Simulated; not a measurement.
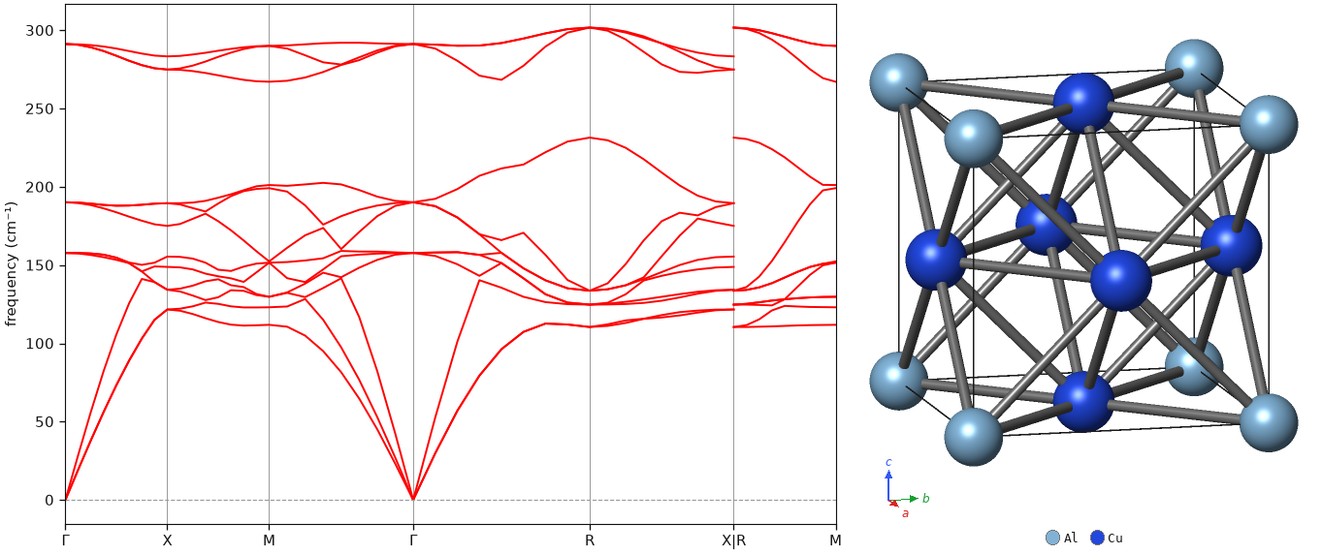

The plot gives the computed phonon dispersion along Γ–X–M–Γ–R–X|R–M for AlCu₃, space group Pm-3m (No. 221). Imaginary frequencies are drawn as negative. The conventional cell is drawn beside the plot.

The given structure:
```
CELL_PARAMETERS angstrom
3.65648 0.00000 0.00000
0.00000 3.65648 0.00000
0.00000 0.00000 3.65648
ATOMIC_POSITIONS crystal
Al 0.00000 0.00000 0.00000
Cu 0.50000 0.50000 0.00000
Cu 0.50000 0.00000 0.50000
Cu 0.00000 0.50000 0.50000
```

Method: harmonic phonon frequencies at points of high symmetry, interpolated from the force constants of a q mesh with the long-range term in polar insulators, imaginary frequencies are negative; plane waves with PAW datasets, Γ-centred k mesh. Level: PBEsol, no spin polarisation.

- wave cutoff: 420 eV
- k mesh: 12×12×12
- occupations: Fermi–Dirac
- smearing width: 0.15 eV
- volume relative to the relaxed cell: 1.02
- phonon method: linear response
- q mesh: 2×2×2

This calculation gives: highest frequency on the path 301.8 cm⁻¹ and lowest frequency at R 110.5 cm⁻¹.

Now the cell is compressed by 2.0 % in volume, to 11.98 Å³/atom. Predict the effect.

The highest frequency on the path rises from 301.8 to 314.3 cm⁻¹ (+4.1 %) and the lowest frequency at R rises from 110.5 to 114.4 cm⁻¹ (+3.5 %). The shift of the highest frequency on the path amounts to a Grüneisen parameter of 2.05.

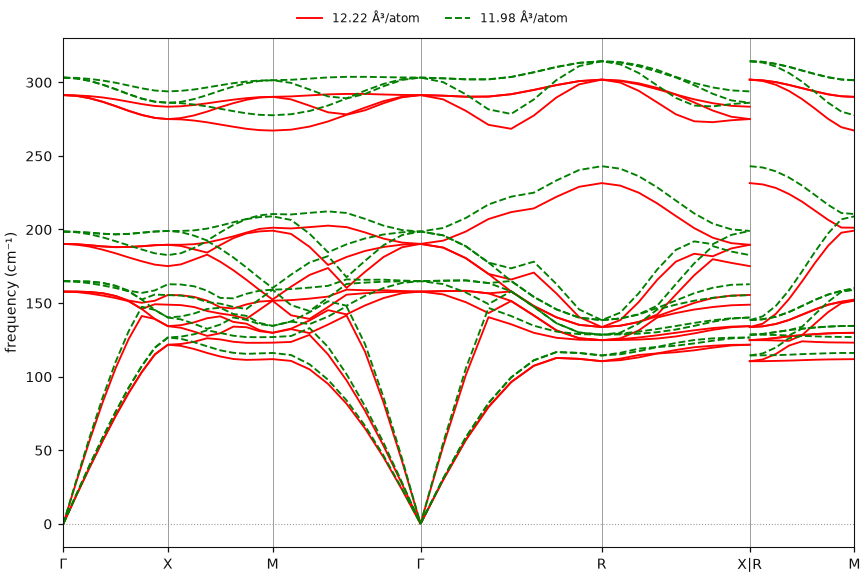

The two results together.

For both, limits of the calculation: levels loosely converged; metal sensitive to the k mesh; the branches are interpolated from a coarse 2×2×2 mesh of wave vectors.

Cost: two timed runs behind this (PBEsol phonon) took 13 min of wall time each, on 2 threads of Arm Neoverse V1. Launch command: `dft run input.yaml --threads 2 --pin off --max-ram 6144MiB --backend cpu --events-out ev --progress --plain --runs-dir out`. The hosts were shared with other jobs. The program was a development build.
